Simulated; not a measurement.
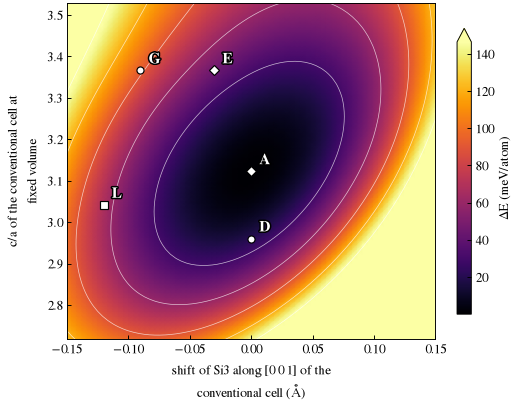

SrSi2 (I4_1/amd, No. 141; 6 atoms in the cell). The energy is mapped over a free internal coordinate and the cell. The first coordinate is: shift of Si3 along [0 0 1] of the conventional cell, Cartesian (0 0 1), its symmetry partners moved as symmetry demands (measured in the relaxed cell); the second: c/a of the conventional cell at fixed volume. Nothing is relaxed (all other coordinates fixed). The grid has 11 × 11 points. Points are written as (first, second). Energies are in meV/atom, from the lowest grid point. These are results of an electronic-structure code, DFT PBEsol, scalar-relativistic, plane waves, PAW, not measurements. Settings: cutoff 420 eV, k-mesh 12×12×12, gaussian smearing 0.15 eV, no spin polarisation.

Drawn: a smooth colour map with a few white contour lines, one colour for all values above the top of the scale, lettered points. Between grid points the surface is interpolated.

Q: Rank the lettered points by energy, lowest first.

A: A (0 meV/atom), D (20 meV/atom), E (46 meV/atom), L (68 meV/atom), G (93 meV/atom).

Q: What kind of point is each of A, D, E, G, L: minimum, saddle, maximum or slope?

A: A: minimum; D: on a slope; E: on a slope; G: on a slope; L: on a slope. (In these two coordinates alone; a stationary point may lie a little off the grid point.)

Timing: the run behind this (6 atoms in its input) needed 6.5 min of wall time on 4 threads of AMD EPYC 9R45 (Zen 5). Command: `dft run input.yaml --threads 4 --pin off --max-ram 8192MiB --backend cpu --events-out ev --progress --plain --runs-dir out`. The host was shared, so the time is rough. The program was a development build.
